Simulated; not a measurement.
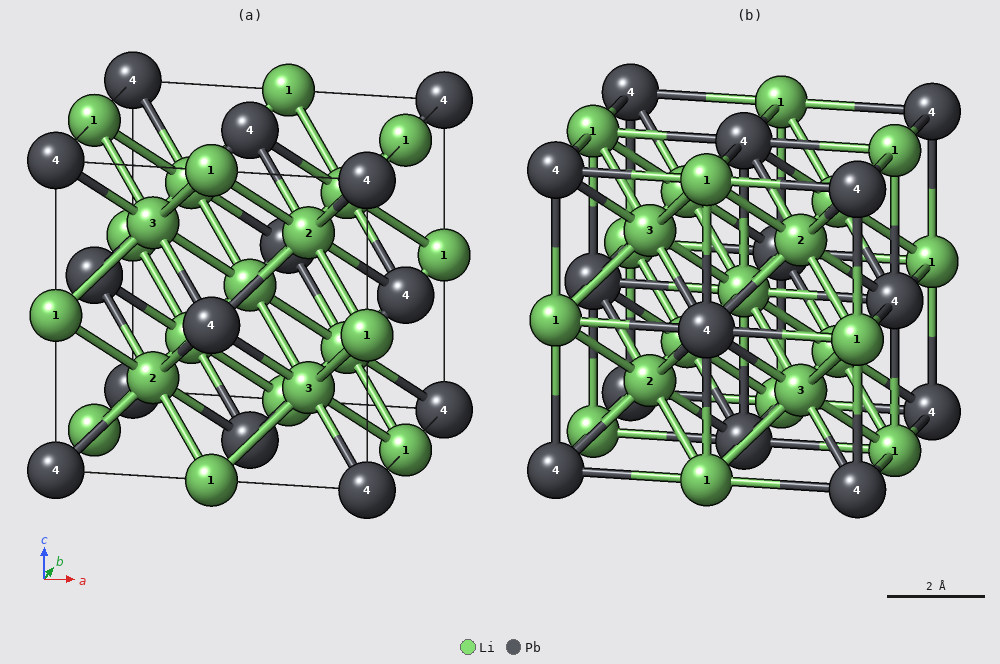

Left: solid Li₃Pb (set up in Fm-3m). Right: the same structure after one change, at the same scale. A ball-and-stick model of the conventional cell (4 times the calculation's cell), seen slightly off an axis. Lengths and directions refer to the drawn axes.

These are results of DFT r2SCAN, scalar-relativistic, plane waves, PAW, not measurements. Settings: plane-wave cutoff 500 eV; k-point mesh 12 × 12 × 12; occupations gaussian; smearing width 0.1 eV; no spin polarisation.

> Which change leads from the left to the right?

All lengths are scaled by −3.1 % (volume −9.0 %), the atoms keeping their fractional coordinates. No relaxation follows.

> And its effect?

Near-neighbour distances before and after: Li–Pb 3.334 → 3.230 Å, Li–Pb 2.887 → 2.798 Å, Li–Li 2.887 → 2.798 Å. The space group stays Fm-3m (No. 225). Energy change: +14.9 meV per atom. Pressure: 0.0 GPa before, 3.1 GPa after. All forces vanish by symmetry.

Timing: of two timed runs behind this (r2SCAN single point; inputs of 4 atoms), the shorter took 13 s of wall time and the longer 60 s, on one thread of Arm Neoverse V2. The hosts were shared, so the times are rough. The program was a development build.
